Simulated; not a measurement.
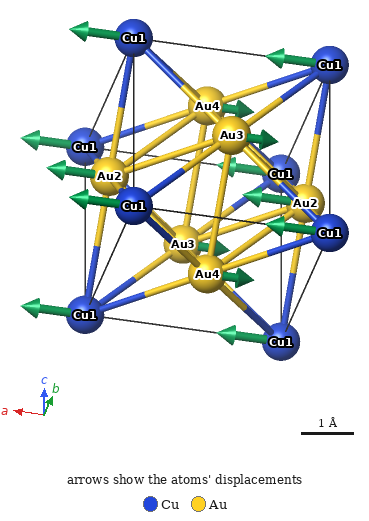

Normal modes of solid CuAu₃ at 0.98 times its rest volume, space group Pm-3m (No. 221), at the zone centre. The optical levels lie at 95 (×3), 124 (×3), 184 (×3) cm⁻¹. One mode is drawn. Displacements are drawn as green arrows; their common scale and sign are arbitrary. Style: ball-and-stick. Shown: the cell of the calculation, from a free direction.

The calculation used an electronic-structure code, DFT LDA, scalar-relativistic, plane waves, PAW. (plane-wave cutoff 420 eV; k-point mesh 10 × 10 × 10; occupations fermi dirac; smearing width 0.15 eV; no spin polarisation)

The frequencies depend somewhat on the k-mesh and the smearing.

Q: To which level does it belong?

A: The level at 184 cm⁻¹. This is the T₁u mode (triply degenerate; one member of the set is drawn), the highest optical level, infrared-active by symmetry. All motion is along a; the kinetic energy is shared as Au 84 %, Cu 16 %. In this calculation the crystal has no gap, so free carriers would screen its infrared response.

Time and hardware: a run of the LDA phonon calculation behind this needed 4.6 min of wall time on one thread of Arm Neoverse V1, with a peak memory of 1.7 GiB. The host was shared, and the program was a development build.
